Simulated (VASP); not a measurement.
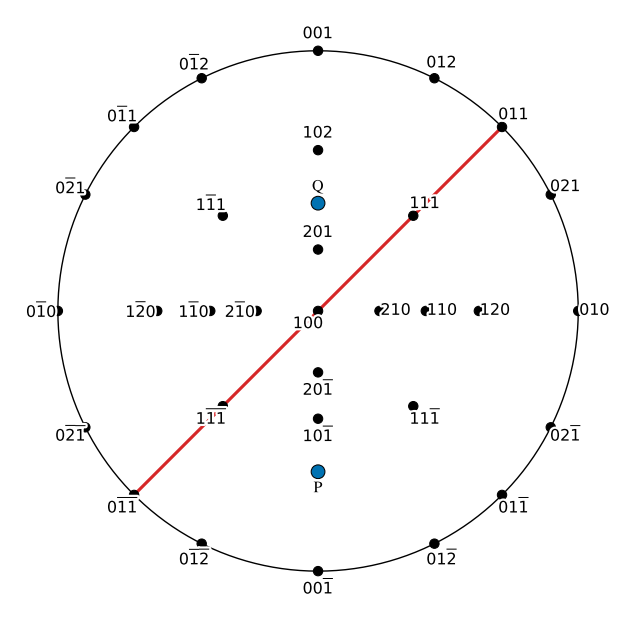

For ScF₃, coordinates from a relaxation with VASP Kohn-Sham DFT of a periodic cell, AM05, VASP PAW PBE potentials, recommended (VASP 6.6.1): stereographic projection of plane normals (upper hemisphere) centred on (1 0 0). Geometry calculated from the standardised cell; symmetry tolerance 0.002 Å.

a = 4.036 Å, b = 4.036 Å, c = 4.036 Å, α = 90.00°, β = 90.00°, γ = 90.00°.

Index the poles marked P, Q.

Answer. P is (1 0 −2), 63.4° from the centre; Q is (1 0 1), 45.0° from the centre.

Which zone does the coloured great circle trace?

Answer. The zone [0 1 −1]: its poles satisfy k − l = 0.

What is the angle between the normals of (0 −1 −2) and (0 1 1), and what are their d_hkl = 1/|g|?

Answer. 161.6°; d = 1.805 Å and 2.854 Å.

The AM05 cell relaxation behind this (4 atoms in its input) took 26 s (wall time) on one MPI rank of Intel Xeon 6975P-C (Granite Rapids). The command was `mpirun -np 1 vasp_std > vasp.out`. The host was shared, so the time is rough.
